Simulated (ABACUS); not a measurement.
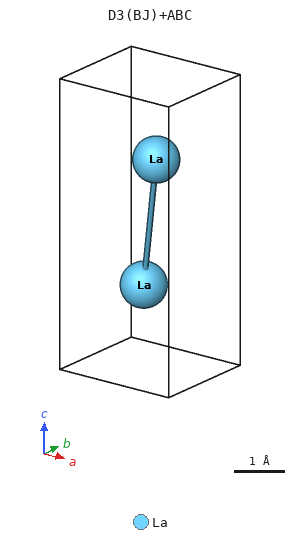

Solid La (set up in P6_3/mmc), relaxed (cell and atoms) with several dispersion corrections. The picture shows the result with D3(BJ)+ABC. The picture is a ball-and-stick view of the cell of the calculation, seen slightly off an axis.

Computed with ABACUS 3.10.1: PBE, PseudoDojo NC SR 0.4.1 PBE standard. Set-up: plane-wave cutoff 1510 eV; k-point mesh 6 × 6 × 4; occupations fermi-dirac; smearing width 0.05 eV; basis pw; no spin polarisation.

```tsv
dispersion correction	volume (Å³/atom)	a (Å)	c (Å)
D3(BJ)+ABC	35.299	3.683	6.009
D3	?	?	?
D3(BJ)	34.959	3.671	5.992
none	37.784	3.772	6.133
D2	31.991	3.562	5.824
```

### Estimate the missing row from the others, and compare with the calculation.

With D3 the volume falls between D3(BJ) (34.959) and D3(BJ)+ABC (35.299). The calculation gives 34.973 Å³/atom (a = 3.672 Å, c = 5.990 Å). In order of volume: D2 < D3(BJ) ≈ D3 < D3(BJ)+ABC < none; the spread is 18.1 %.

Run times: 5 timed runs behind this (inputs of 2 atoms) took 70 s to 2.4 min of wall time each (median 78 s), on 4 MPI ranks of Intel Xeon 6975P-C (Granite Rapids). The hosts were shared, so the times are rough.
